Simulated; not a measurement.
W₃N₄

```yaml
crystal:
  lattice:
    - [4.21614, 0.00000, 0.00000]
    - [0.00000, 4.21614, 0.00000]
    - [0.00000, 0.00000, 4.21614]
  atoms:
    - { symbol: W, position: [0.50000, 0.50000, 0.00000] }
    - { symbol: W, position: [0.00000, 0.50000, 0.50000] }
    - { symbol: W, position: [0.50000, 0.00000, 0.50000] }
    - { symbol: N, position: [0.50000, 0.50000, 0.50000] }
    - { symbol: N, position: [0.50000, 0.00000, 0.00000] }
    - { symbol: N, position: [0.00000, 0.50000, 0.00000] }
    - { symbol: N, position: [0.00000, 0.00000, 0.50000] }
```

Space group Pm-3m.

The calculation used an electronic-structure code, DFT PBE, scalar-relativistic, plane waves, PAW.

Predict the valence pseudo-density and electron localisation function between the atoms.

W–N (2.11 Å): ρ is about 0.7 e/Å³ halfway; the ELF peaks at about 0.80 in the valence shell of N, 0.6 Å from its nucleus, and is about 0.20 at the midpoint.

Does the calculation make it a metal, or give it a gap?

It has no gap at the Fermi level in this calculation; for some compounds with open d or f shells that is a failure of the functional, or of the magnetic order tried, and not a property.

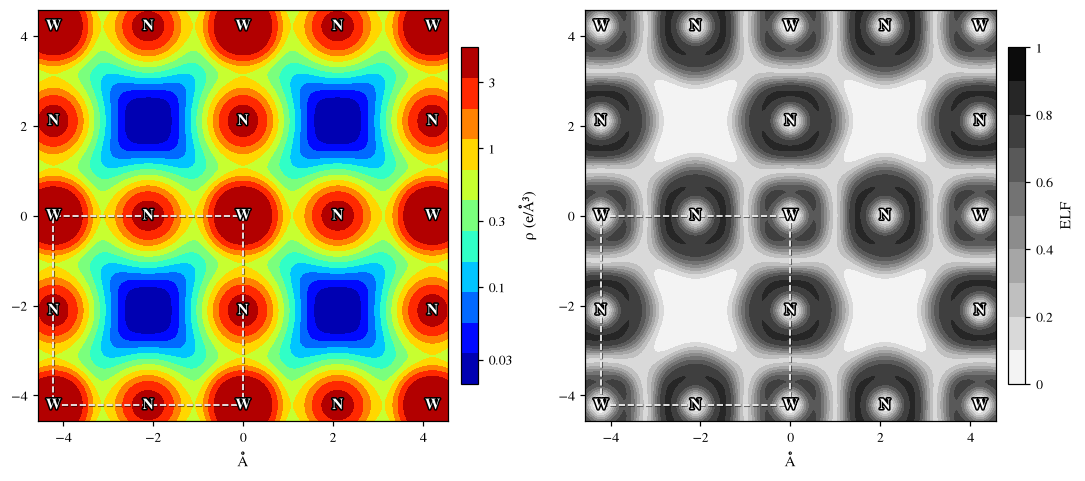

Computed valence pseudo-density and electron localisation function on the (010) plane of the conventional cell, in this order. 

The density is the valence pseudo-density of a PAW calculation; it isn't the true density close to the nuclei.

Time and hardware: a run of the PBE single point behind this (7 atoms in its input) took 3.4 s of wall time on 2 threads of AMD EPYC 7R43 (Zen 3), with a peak memory of 0.43 GiB. Command: `dft run input.yaml --threads 2 --pin off --max-ram 5120MiB --backend cpu --events-out ev --progress --plain --runs-dir out`. The host was shared, so the time is rough. The program was a development build.
